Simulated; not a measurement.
System: BaAs₂Pd₂, space group P4/mmm (No. 123).

Structure:
```
CELL_PARAMETERS angstrom
4.37614 0.00000 0.00000
0.00000 4.37614 0.00000
0.00000 0.00000 5.78548
ATOMIC_POSITIONS crystal
Ba 0.00000 0.00000 0.00000
As 0.50000 0.50000 0.72471
As 0.50000 0.50000 0.27529
Pd 0.50000 0.00000 0.50000
Pd 0.00000 0.50000 0.50000
```

Method: volume and cell lengths of one structure relaxed by several density functionals; plane waves with PAW datasets, Γ-centred k mesh. All runs: no spin polarisation.

occupations Gaussian; smearing width 0.1 eV.

The space group named is that of the starting cell.

What does the calculation give for the volume by functional? The cases: PBEsol; PBE; PBE+D3(BJ).

PBEsol gives 20.99 Å³/atom, PBE+D3(BJ) 21.10 Å³/atom and PBE 22.48 Å³/atom.

| functional | volume (Å³/atom) |
| --- | --- |
| PBEsol | 20.99 |
| PBE | 22.48 |
| PBE+D3(BJ) | 21.10 |

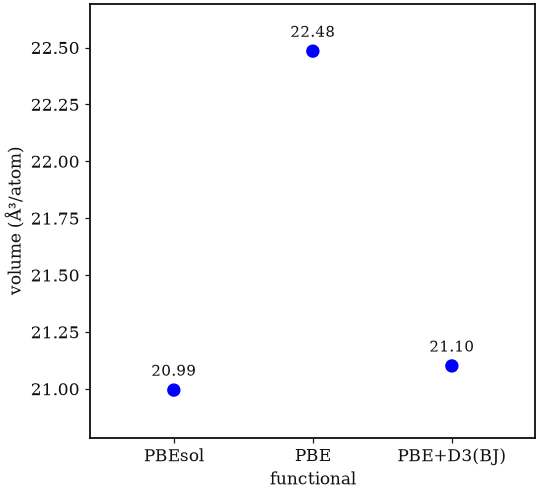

Run times: 3 of the runs behind this (inputs of 5 atoms) took 65 s to 2.1 min of wall time each, on 1 to 2 threads of Arm Neoverse V1 (where recorded). Some hosts were shared, so the times are rough. The program was a development build.
